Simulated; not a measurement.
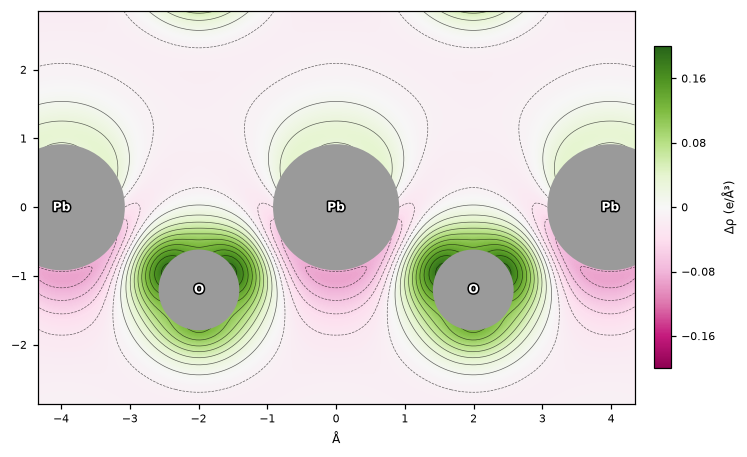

*PbO. Deformation density (self-consistent density less superposed neutral spherical atoms): a map on the (100) plane of the conventional cell, with grey discs over the atomic cores. Cores are masked to 0.9 Å (Pb) and 0.6 Å (O).*

Space group P4/nmm; the calculation finds a residual pressure of about 3 GPa at this fixed cell.

Theory: DFT PBE, scalar-relativistic, plane waves, PAW.

The plotted fields are those of the smooth pseudo-waves, so they aren't physical inside the PAW spheres.

### Where does charge go when the atoms form this crystal?

O–Pb (2.33 Å): Δρ is about zero at the midpoint, so little or no bond charge builds up halfway.
Over the whole cell, outside the masked cores, the largest gain lies at the edge of the masked core of O, and the largest loss, 0.09 e/Å³, lies 1.0 Å from a lead nucleus.
In all about 0.28 e an atom is rearranged against the free atoms.
Bader charges: Pb +1.16 and O −1.16 e.

### Metal or insulator at this level?

It is gapped, with a Kohn–Sham gap of 1.2 eV on the k-point mesh.

The run behind this (4 atoms in its input) took 35 s of wall time on one thread of Arm Neoverse V1, with a peak memory of 0.4 GiB. Command: `dft run input.yaml --threads 1 --pin off --max-ram 2560MiB --backend cpu --events-out ev --progress --plain --runs-dir out`. The host was shared, and the program was a development build.
